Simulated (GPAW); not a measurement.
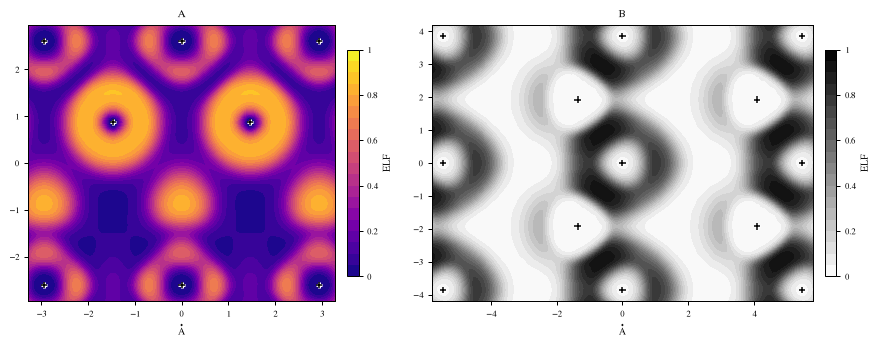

The electron localisation function of 2 systems, each on a plane through atoms (crosses mark nuclei in the plane).

Theory: GPAW 26.7.0, Kohn-Sham DFT of a periodic cell, PBEsol, PAW data sets made by gpaw-setup for the functional.

System 1: AlP, the (110) plane of the conventional cell. Space group F-43m.

System 2: TiO, the (110) plane of the calculation cell. Space group P-6m2; a generated structure, not necessarily the stable one; built by placing these elements on a known structure type; computed pressure about −33 GPa in this cell; spin-polarised.

```cif
data_structure
_symmetry_space_group_name_H-M 'P 1'
_symmetry_Int_Tables_number 1
_cell_length_a 3.0094
_cell_length_b 3.0094
_cell_length_c 5.8741
_cell_angle_alpha 90.000
_cell_angle_beta 90.000
_cell_angle_gamma 120.000
_cell_volume 46.07
loop_
_atom_site_label
_atom_site_type_symbol
_atom_site_fract_x
_atom_site_fract_y
_atom_site_fract_z
_atom_site_occupancy
Ti1 Ti 0.00000 0.00000 0.00000 1
Ti2 Ti 0.00000 0.00000 0.50000 1
O1 O 0.66667 0.33333 0.25000 1
O2 O 0.66667 0.33333 0.75000 1
```

### Which map belongs to which system?

Panel A is system 2, TiO: the plane holds Ti and O. Ti–O (2.27 Å): the ELF peaks at about 0.85 in the valence shell of O, 0.6 Å from its nucleus, and is about 0.10 at the midpoint (no shared electron pair shows on this line). Panel B is system 1, AlP: the plane holds P and Al. Al–P (2.36 Å): the ELF peaks at about 0.95 between the atoms, as expected for localised, covalent bonding.

Timing: of two timed runs behind this (inputs of 2 to 4 atoms), the shorter took 6.7 s of wall time and the longer 29 s, on one thread of Arm Neoverse V2 or Intel Xeon 6975P-C (Granite Rapids). Of these: PBEsol single point, 29 s. The hosts were shared, so the times are rough.
